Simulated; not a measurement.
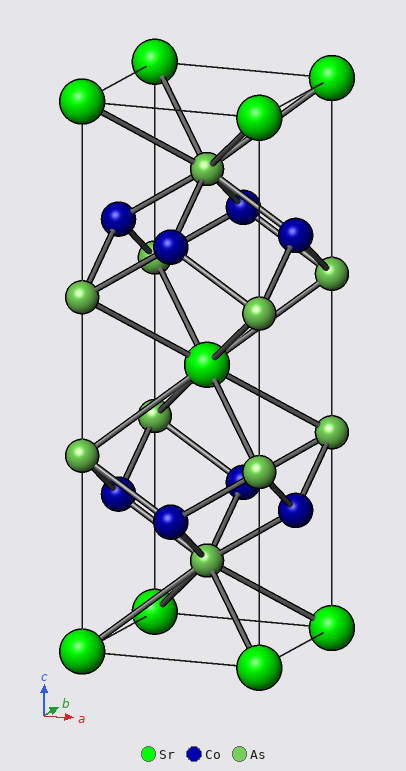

Ball-and-stick drawing of the structure, looking slightly off an axis. Atoms at the boundary of the conventional unit cell (the box) are drawn once for each face, edge or corner they touch. Cell: a = 3.90 Å, b = 3.90 Å, c = 11.49 Å, α = 90.00°, β = 90.00°, γ = 90.00°.

Provenance: a structure listed in the Materials Project. Earlier steps of the study, as a rule a relaxation of our own, may have changed the cell and positions, so they can lie some per cent off the listed ones. The program was used for an electronic-structure calculation on it.

Q: Notes on the structure:

A: Composition: SrCo$_{2}$As$_{2}$. Space group: I4/mmm (No. 139). Lattice: body-centred tetragonal. The structure is of the kind named ThCr₂Si₂ type. Cell content 2 Sr, 4 Co, 4 As; Z = 2. Counting contacts within bonding distance, the coordination numbers are Sr 8, Co 4 and As 8. Some metal-metal contacts may not be counted.

Theory: DFT PBEsol, scalar-relativistic, plane waves, PAW. Numerical settings: a plane-wave cutoff of 420 eV, k-points about 0.19 Å⁻¹ apart, Gaussian smearing of 0.1 eV, collinear spins.

Q: Which atoms carry magnetic moments in this run, and how do they order?

A: The state reached is ferromagnetic. Sizes: Co 0.4 μB; net moment 0.9 μB in the run's cell of 5 atoms.

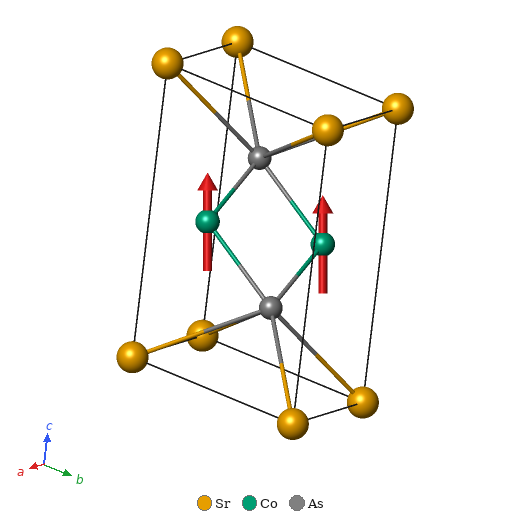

Site moments above 0.25 μB as arrows, small induced ones on non-metal atoms left out (red along the largest or up, blue against, purple across). The run's cell of 5 atoms is drawn in a reduced setting, so axes and origin can differ from the first picture.

Q: How large a gap does the method give, if there is one?

A: No gap: in this calculation bands cross the Fermi level.

Q: What charge does Bader's analysis assign to each element?

A: Sr +1.32 e; Co -0.01 e; As -0.65 e.

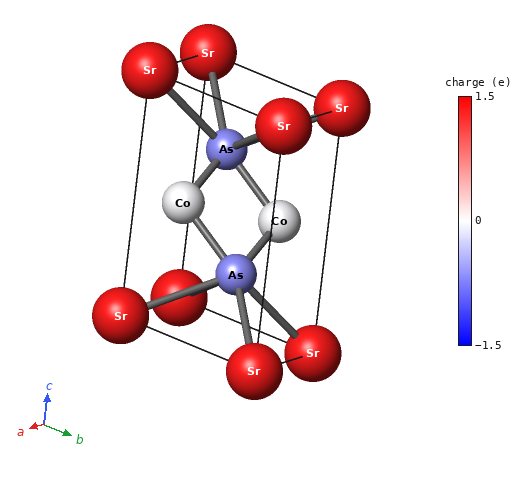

The atoms coloured by those charges. The run's cell of 5 atoms is drawn in a reduced setting, so axes and origin can differ from the first picture.

Q: Is this an equilibrium geometry for the method given?

A: Yes. All forces vanish to within 0.01 eV/Å. The pressure is 0.0 GPa, close to zero.

Time and hardware: a run of the calculation behind this (5 atoms in its input, 3 SCF iterations) took 71 s on 2 threads of AMD EPYC 9R45 (Zen 5), with a peak memory of 1.9 GiB. The command was `dft run input.yaml --threads 2 --pin off --max-ram 5120MiB --backend cpu --events-out ev --progress --plain --runs-dir out`. The host was shared, and the program was a development build.
